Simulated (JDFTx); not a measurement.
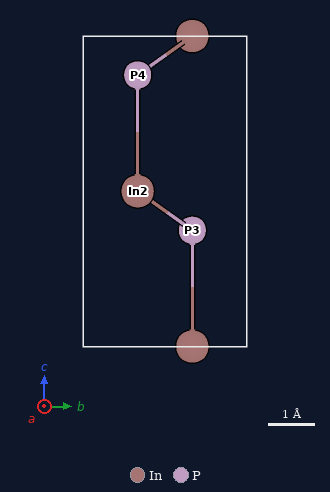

Fig. 1: The starting structure (ball-and-stick view of the cell of the calculation, along the a axis; atoms are numbered from 1 in the order of the input). Near neighbours in the crystal (not all of them lie inside the picture): In has 4 P at 2.55 to 2.56 Å; P has 4 In at 2.55 to 2.56 Å.

Geometry relaxation, with input and output: InP (part 1 of 2)

InP (4 atoms in the cell), computed with Kohn-Sham DFT of a periodic cell, RPBE, PseudoDojo-SR-PBE-0.5-standard, no spin polarisation (JDFTx 1.7.0 (patched build)).

The structure derives from a Materials Project entry.

The input:
```
lattice \
    7.8765875919    -3.9382937958     0.0000000000 \
    0.0000000000     6.8213249496     0.0000000000 \
    0.0000000000     0.0000000000    12.9257079275
coords-type Cartesian
ion In    -0.0000000003     4.5475499666     0.0025366702 1
ion In     3.9382937964     2.2737749830     6.4653906339 1
ion P     -0.0000000003     4.5475499666     4.8446167283 1
ion P      3.9382937964     2.2737749830    11.3074706921 1

ion-species pseudo/In.upf
ion-species pseudo/P.upf
elec-cutoff 35 280
elec-ex-corr gga-x-rpbe gga-c-pbe
kpoint-folding 6 6 3
elec-smearing Fermi 0.0018374661
elec-n-bands 25
electronic-SCF nIterations 100 energyDiffThreshold 1e-09
electronic-minimize nIterations 30 energyDiffThreshold 1e-7
forces-output-coords Cartesian
lattice-minimize nIterations 40 energyDiffThreshold 1e-6

dump-name run.$VAR
dump End Ecomponents EigStats BandEigs Kpoints Forces Stress
```

Hardware: 1 thread of Arm Neoverse V1, 24 GiB of memory available, shared host.

Run as:
```bash
jdftx -c 1 -i InP.in -o InP.out
```

Log:
```
*************** JDFTx 1.7.0 (patched build) ***************

Input parsed successfully to the following command list (including defaults):
[... the input with its defaults ...]

---------- Setting up symmetries ----------

Found 24 point-group symmetries of the bravais lattice
Found 12 space-group symmetries with basis
Applied RMS atom displacement 4.47912e-10 bohrs to make symmetries exact.

---------- Initializing the Grid ----------
R =
[      7.87659     -3.93829            0  ]
[            0      6.82132            0  ]
[            0            0      12.9257  ]
unit cell volume = 694.482
G =
[   0.797704   0.460555         -0  ]
[          0   0.921109          0  ]
[          0         -0     0.4861  ]
Minimum fftbox size, Smin = [  60  60  100  ]
Chosen fftbox size, S = [  60  60  100  ]

---------- Initializing tighter grid for wavefunction operations ----------
R =
[      7.87659     -3.93829            0  ]
[            0      6.82132            0  ]
[            0            0      12.9257  ]
unit cell volume = 694.482
G =
[   0.797704   0.460555         -0  ]
[          0   0.921109          0  ]
[          0         -0     0.4861  ]
Minimum fftbox size, Smin = [  44  44  72  ]
Chosen fftbox size, S = [  48  48  72  ]

---------- Exchange Correlation functional ----------
Initialized LibXC exchange functional 'Hammer, Hansen, and Norskov'
Initialized LibXC correlation functional 'Perdew, Burke & Ernzerhof'

---------- Setting up pseudopotentials ----------
Width of ionic core gaussian charges (only for fluid interactions / plotting) set to 0

Reading pseudopotential file 'pseudo/In.upf':
  'In' pseudopotential, 'PBE' functional
  Generated using ONCVPSP code by D. R. Hamann
  13 valence electrons, 3 orbitals, 6 projectors, 1001 radial grid points, with lMax = 2
    4D    l: 2   occupation: 10.0   eigenvalue: -0.684392
    5S    l: 0   occupation:  2.0   eigenvalue: -0.301765
    5P    l: 1   occupation:  1.0   eigenvalue: -0.092561
  Core radius for overlap checks: 2.17 bohrs.

Reading pseudopotential file 'pseudo/P.upf':
  'P' pseudopotential, 'PBE' functional
  Generated using ONCVPSP code by D. R. Hamann
  5 valence electrons, 2 orbitals, 6 projectors, 1001 radial grid points, with lMax = 2
    3S    l: 0   occupation:  2.0   eigenvalue: -0.513364
    3P    l: 1   occupation:  3.0   eigenvalue: -0.202372
  Core radius for overlap checks: 1.66 bohrs.

Initialized 2 species with 4 total atoms.

Folded 1 k-points by 6x6x3 to 108 k-points.

---------- Setting up k-points, bands, fillings ----------
Adding inversion symmetry to k-mesh for non-inversion-symmetric unit cell.
Reduced to 14 k-points under symmetry.
Computing the number of bands and number of electrons
Calculating initial fillings.
nElectrons:  36.000000   nBands: 25   nStates: 14

----- Setting up reduced wavefunction bases (one per k-point) -----
average nbasis = 6866.898 , ideal nbasis = 6868.426

---------- Setting up ewald sum ----------
Optimum gaussian width for ewald sums = 2.804059 bohr.
Real space sum over 1089 unit cells with max indices [  5  5  4  ]
Reciprocal space sum over 2873 terms with max indices [  6  6  8  ]

---------- Allocating electronic variables ----------
Initializing wave functions:  linear combination of atomic orbitals
In pseudo-atom occupations:   s ( 2 )  p ( 1 )  d ( 10 )
P pseudo-atom occupations:   s ( 2 )  p ( 3 )
	FillingsUpdate:  mu: +0.298948828  nElectrons: 36.000000
LCAOMinimize: Iter:   0  F: -126.4396755472532305  |grad|_K:  3.653e-03  alpha:  1.000e+00
	FillingsUpdate:  mu: +0.276657548  nElectrons: 36.000000
LCAOMinimize: Iter:   1  F: -126.4744254992296533  |grad|_K:  9.338e-05  alpha:  4.872e-01  linmin: -2.840e-01  cgtest:  8.893e-01
LCAOMinimize: Encountered beta<0, resetting CG.
[... 5 lines of inner loops ...]
LCAOMinimize: Iter:   4  F: -126.4744514848902384  |grad|_K:  9.779e-08  alpha:  9.447e-01  linmin:  2.598e-04  cgtest: -9.544e-03
	FillingsUpdate:  mu: +0.276283253  nElectrons: 36.000000
LCAOMinimize: Iter:   5  F: -126.4744514849259645  |grad|_K:  1.615e-08  alpha:  7.619e-01  linmin: -4.435e-02  cgtest:  9.872e-02
LCAOMinimize: Converged (|Delta F|<1.000000e-06 for 2 iters).

--------- Lattice Minimization ---------

-------- Electronic minimization -----------
Will mix electronic density at each iteration.
	FillingsUpdate:  mu: +0.276283253  nElectrons: 36.000000
	FillingsUpdate:  mu: +0.267031615  nElectrons: 36.000000
SCF: Cycle:  0   F: -126.551157078508368   dF: -7.671e-02   |Residual|: 6.005e-02   |deigs|: 3.352e-02
	FillingsUpdate:  mu: +0.267444521  nElectrons: 36.000000
SCF: Cycle:  1   F: -126.553450837068098   dF: -2.294e-03   |Residual|: 3.617e-02   |deigs|: 4.952e-03
	FillingsUpdate:  mu: +0.269968040  nElectrons: 36.000000
SCF: Cycle:  2   F: -126.553792459358675   dF: -3.416e-04   |Residual|: 5.838e-03   |deigs|: 5.150e-03
	FillingsUpdate:  mu: +0.270643057  nElectrons: 36.000000
SCF: Cycle:  3   F: -126.553858415735220   dF: -6.596e-05   |Residual|: 3.415e-03   |deigs|: 6.433e-04
	FillingsUpdate:  mu: +0.271487004  nElectrons: 36.000000
SCF: Cycle:  4   F: -126.553881574167121   dF: -2.316e-05   |Residual|: 1.586e-03   |deigs|: 7.696e-04
	FillingsUpdate:  mu: +0.271559901  nElectrons: 36.000000
SCF: Cycle:  5   F: -126.553886446385974   dF: -4.872e-06   |Residual|: 7.036e-04   |deigs|: 1.488e-04
	FillingsUpdate:  mu: +0.271610459  nElectrons: 36.000000
SCF: Cycle:  6   F: -126.553888501723819   dF: -2.055e-06   |Residual|: 1.976e-04   |deigs|: 5.928e-05
	FillingsUpdate:  mu: +0.271629566  nElectrons: 36.000000
SCF: Cycle:  7   F: -126.553889331778024   dF: -8.301e-07   |Residual|: 1.002e-04   |deigs|: 3.480e-05
	FillingsUpdate:  mu: +0.271635500  nElectrons: 36.000000
SCF: Cycle:  8   F: -126.553889928001908   dF: -5.962e-07   |Residual|: 4.113e-05   |deigs|: 7.874e-05
	FillingsUpdate:  mu: +0.271634942  nElectrons: 36.000000
SCF: Cycle:  9   F: -126.553890252626260   dF: -3.246e-07   |Residual|: 2.670e-05   |deigs|: 4.460e-05
	FillingsUpdate:  mu: +0.271634287  nElectrons: 36.000000
SCF: Cycle: 10   F: -126.553890418982462   dF: -1.664e-07   |Residual|: 1.292e-05   |deigs|: 5.300e-05
	FillingsUpdate:  mu: +0.271634141  nElectrons: 36.000000
SCF: Cycle: 11   F: -126.553890507106544   dF: -8.812e-08   |Residual|: 1.078e-05   |deigs|: 8.729e-05
	FillingsUpdate:  mu: +0.271634022  nElectrons: 36.000000
SCF: Cycle: 12   F: -126.553890569236160   dF: -6.213e-08   |Residual|: 5.880e-06   |deigs|: 4.783e-05
	FillingsUpdate:  mu: +0.271633961  nElectrons: 36.000000
SCF: Cycle: 13   F: -126.553890594308399   dF: -2.507e-08   |Residual|: 6.603e-06   |deigs|: 3.518e-05
	FillingsUpdate:  mu: +0.271634093  nElectrons: 36.000000
SCF: Cycle: 14   F: -126.553890610104077   dF: -1.580e-08   |Residual|: 7.841e-06   |deigs|: 4.240e-05
	FillingsUpdate:  mu: +0.271634043  nElectrons: 36.000000
SCF: Cycle: 15   F: -126.553890618034231   dF: -7.930e-09   |Residual|: 9.861e-06   |deigs|: 5.437e-05
	FillingsUpdate:  mu: +0.271634062  nElectrons: 36.000000
SCF: Cycle: 16   F: -126.553890623599557   dF: -5.565e-09   |Residual|: 9.294e-06   |deigs|: 6.326e-05
	FillingsUpdate:  mu: +0.271634023  nElectrons: 36.000000
SCF: Cycle: 17   F: -126.553890625859580   dF: -2.260e-09   |Residual|: 8.014e-06   |deigs|: 6.191e-05
	FillingsUpdate:  mu: +0.271634093  nElectrons: 36.000000
SCF: Cycle: 18   F: -126.553890627447885   dF: -1.588e-09   |Residual|: 5.003e-06   |deigs|: 1.276e-04
	FillingsUpdate:  mu: +0.271634131  nElectrons: 36.000000
SCF: Cycle: 19   F: -126.553890628052358   dF: -6.045e-10   |Residual|: 4.111e-06   |deigs|: 7.320e-05
	FillingsUpdate:  mu: +0.271634157  nElectrons: 36.000000
SCF: Cycle: 20   F: -126.553890628550903   dF: -4.985e-10   |Residual|: 4.219e-06   |deigs|: 1.124e-04
SCF: Converged (|Delta E|<1.000000e-09 for 2 iters).

Setting wave functions to eigenvectors of Hamiltonian
# Lattice vectors:
R =
[      7.87659     -3.93829            0  ]
[            0      6.82132            0  ]
[            0            0      12.9257  ]
unit cell volume = 694.482

# Strain tensor in Cartesian coordinates:
[            0            0            0  ]
[            0            0            0  ]
[            0            0            0  ]

# Stress tensor in Cartesian coordinates [Eh/a0^3]:
[ -0.000114594            0            0  ]
[            0 -0.000114594            0  ]
[            0            0 -0.000113183  ]

# Ionic positions in cartesian coordinates:
ion In   0.000000000100001   4.547549966400000   0.002536670175000 1
ion In   3.938293796000000   2.273774983200000   6.465390633925000 1
ion P   0.000000000100001   4.547549966400000   4.844616728325001 1
ion P   3.938293796000000   2.273774983200000  11.307470692075000 1

# Forces in Cartesian coordinates:
force In  -0.000000000000000  -0.000000000000000   0.000049960741051 1
force In  -0.000000000000000  -0.000000000000000   0.000049960741051 1
force P   0.000000000000000   0.000000000000000  -0.000054930576409 1
force P  -0.000000000000000   0.000000000000000  -0.000054930576409 1

# Energy components:
   Eewald =      -88.9734516020785975
       EH =       37.3570119194509118
     Eloc =     -112.2104603541980339
      Enl =      -27.7687098599357611
      Exc =      -44.3518941576379575
 Exc_core =       20.3353515930592330
       KE =       89.0582622060650237
-------------------------------------
     Etot =     -126.5538902552751779
       TS =        0.0000003732757227
-------------------------------------
        F =     -126.5538906285509029

LatticeMinimize: Iter:   0  F: -126.553890628550903  |grad|_K:  1.550e-02

#--- Lowdin population analysis ---
# oxidation-state In +0.373 +0.373
# oxidation-state P -0.336 -0.336

-------- Electronic minimization -----------
Will mix electronic density at each iteration.
	FillingsUpdate:  mu: +0.271634157  nElectrons: 36.000000
	FillingsUpdate:  mu: +0.269882521  nElectrons: 36.000000
SCF: Cycle:  0   F: -126.554123083715623   dF: -2.075e-05   |Residual|: 5.892e-04   |deigs|: 1.369e-04
	FillingsUpdate:  mu: +0.269897098  nElectrons: 36.000000
SCF: Cycle:  1   F: -126.554123511436586   dF: -4.277e-07   |Residual|: 2.415e-04   |deigs|: 1.369e-04
	FillingsUpdate:  mu: +0.269915340  nElectrons: 36.000000
SCF: Cycle:  2   F: -126.554123629167293   dF: -1.177e-07   |Residual|: 1.300e-04   |deigs|: 9.618e-05
	FillingsUpdate:  mu: +0.269918622  nElectrons: 36.000000
SCF: Cycle:  3   F: -126.554123641371106   dF: -1.220e-08   |Residual|: 7.267e-05   |deigs|: 2.811e-05
	FillingsUpdate:  mu: +0.269929797  nElectrons: 36.000000
SCF: Cycle:  4   F: -126.554123644572172   dF: -3.201e-09   |Residual|: 3.363e-05   |deigs|: 2.050e-05
	FillingsUpdate:  mu: +0.269930207  nElectrons: 36.000000
SCF: Cycle:  5   F: -126.554123645698894   dF: -1.127e-09   |Residual|: 1.480e-05   |deigs|: 2.031e-05
	FillingsUpdate:  mu: +0.269932160  nElectrons: 36.000000
SCF: Cycle:  6   F: -126.554123646288957   dF: -5.901e-10   |Residual|: 1.596e-05   |deigs|: 2.057e-05
	FillingsUpdate:  mu: +0.269932304  nElectrons: 36.000000
SCF: Cycle:  7   F: -126.554123646661111   dF: -3.722e-10   |Residual|: 1.135e-05   |deigs|: 1.859e-05
SCF: Converged (|Delta E|<1.000000e-09 for 2 iters).

Setting wave functions to eigenvectors of Hamiltonian
LatticeMinimize: 	Wolfe criterion not satisfied: alpha: 1  (E-E0)/|gdotd0|: -0.969619  gdotd/gdotd0: 0.940742 (taking cubic step)

-------- Electronic minimization -----------
Will mix electronic density at each iteration.
	FillingsUpdate:  mu: +0.269932304  nElectrons: 36.000000
	FillingsUpdate:  mu: +0.266444955  nElectrons: 36.000000
SCF: Cycle:  0   F: -126.554544180173764   dF: -8.245e-05   |Residual|: 1.178e-03   |deigs|: 7.570e-05
	FillingsUpdate:  mu: +0.266473101  nElectrons: 36.000000
SCF: Cycle:  1   F: -126.554545760621963   dF: -1.580e-06   |Residual|: 4.879e-04   |deigs|: 2.576e-04
	FillingsUpdate:  mu: +0.266510121  nElectrons: 36.000000
SCF: Cycle:  2   F: -126.554546236237371   dF: -4.756e-07   |Residual|: 2.660e-04   |deigs|: 1.853e-04
	FillingsUpdate:  mu: +0.266517287  nElectrons: 36.000000
SCF: Cycle:  3   F: -126.554546282911303   dF: -4.667e-08   |Residual|: 1.332e-04   |deigs|: 3.881e-05
	FillingsUpdate:  mu: +0.266539533  nElectrons: 36.000000
SCF: Cycle:  4   F: -126.554546294017271   dF: -1.111e-08   |Residual|: 7.129e-05   |deigs|: 2.033e-05
	FillingsUpdate:  mu: +0.266540250  nElectrons: 36.000000
SCF: Cycle:  5   F: -126.554546298121039   dF: -4.104e-09   |Residual|: 2.974e-05   |deigs|: 1.779e-05
	FillingsUpdate:  mu: +0.266544074  nElectrons: 36.000000
SCF: Cycle:  6   F: -126.554546300130554   dF: -2.010e-09   |Residual|: 3.309e-05   |deigs|: 1.856e-05
	FillingsUpdate:  mu: +0.266544541  nElectrons: 36.000000
SCF: Cycle:  7   F: -126.554546301367168   dF: -1.237e-09   |Residual|: 2.358e-05   |deigs|: 1.416e-05
	FillingsUpdate:  mu: +0.266544434  nElectrons: 36.000000
SCF: Cycle:  8   F: -126.554546302083523   dF: -7.164e-10   |Residual|: 1.879e-06   |deigs|: 1.586e-05
	FillingsUpdate:  mu: +0.266544425  nElectrons: 36.000000
SCF: Cycle:  9   F: -126.554546302334970   dF: -2.514e-10   |Residual|: 1.873e-06   |deigs|: 1.461e-05
SCF: Converged (|Delta E|<1.000000e-09 for 2 iters).

Setting wave functions to eigenvectors of Hamiltonian
# Lattice vectors:
R =
[      7.90058     -3.95029            0  ]
[  5.28021e-13      6.84211            0  ]
[            0            0      12.9646  ]
unit cell volume = 700.823

# Strain tensor in Cartesian coordinates:
[   0.00304647  6.69596e-14            0  ]
[  6.70368e-14   0.00304647            0  ]
[            0            0   0.00300893  ]

# Stress tensor in Cartesian coordinates [Eh/a0^3]:
[ -9.31539e-05            0            0  ]
[            0 -9.31539e-05            0  ]
[            0            0 -9.21214e-05  ]

# Ionic positions in cartesian coordinates:
ion In   0.000000000100610   4.561403960732502   0.002702007882913 1
ion In   3.950291707036764   2.280701980366515   6.485002239103817 1
ion P   0.000000000100610   4.561403960732502   4.859036130112741 1
ion P   3.950291707036764   2.280701980366515  11.341336361333644 1

# Forces in Cartesian coordinates:
force In   0.000000000000000   0.000000000000000  -0.000005845118892 1
force In   0.000000000000000   0.000000000000000  -0.000005845118892 1
force P  -0.000000000000000  -0.000000000000000   0.000014757696705 1
force P  -0.000000000000000  -0.000000000000000   0.000014757696705 1

# Energy components:
   Eewald =      -88.7043478306280377
       EH =       37.5016295225867324
     Eloc =     -112.6124505426999463
      Enl =      -27.7778638062041665
      Exc =      -44.3436488856072444
 Exc_core =       20.3353516579564122
       KE =       89.0467841739066586
-------------------------------------
     Etot =     -126.5545457106895952
       TS =        0.0000005916453805
-------------------------------------
        F =     -126.5545463023349697

LatticeMinimize: Iter:   1  F: -126.554546302334970  |grad|_K:  1.272e-02  alpha:  3.000e+00  linmin: -9.982e-01

#--- Lowdin population analysis ---
# oxidation-state In +0.372 +0.372
# oxidation-state P -0.335 -0.335
```
